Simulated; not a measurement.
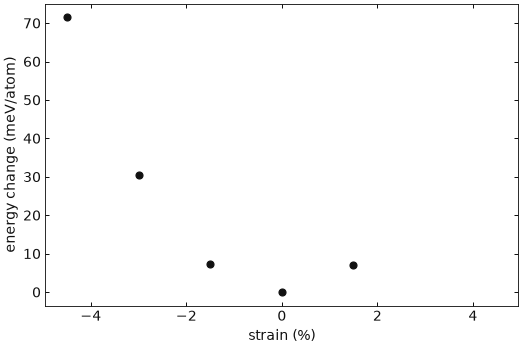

The picture above shows the energy change against strain for WC, space group P-6m2 (No. 187).

Cell as given: a = 2.912 Å, b = 2.912 Å, c = 2.836 Å, α = 90.00°, β = 90.00°, γ = 120.00°; 2 atoms.

Calculation: energy, stress and cell of a relaxed crystal along a series of strains, atoms and what the cell freedom names relaxed within the symmetry; plane waves with PAW datasets, Γ-centred k mesh; energies extrapolated to zero smearing. Level: r2SCAN, no spin polarisation.

| setting | value |
| --- | --- |
| wave cutoff | 500 eV |
| k mesh | 24×24×18 |
| occupations | Gaussian |
| smearing width | 0.1 eV |
| strain kind | stretch along c with a and b held |
| cell freedom | cell held, only c stretched |

The points at strain 3.0 % and 4.5 % are left out of the plot. What values does the calculation give there?

| strain (%) | energy change (meV/atom) |
| --- | --- |
| 3.0 | 27.52 |
| 4.5 | 59.97 |

Caveats: given cell holds a small stress on this mesh.

Timing: 7 timed runs behind this (r2SCAN single point; inputs of 2 atoms) took 52 to 85 s of wall time each (median 57 s), on one thread of Intel Xeon at 2.5 GHz (Skylake/Cascade Lake). The hosts were shared, and the program was a development build.
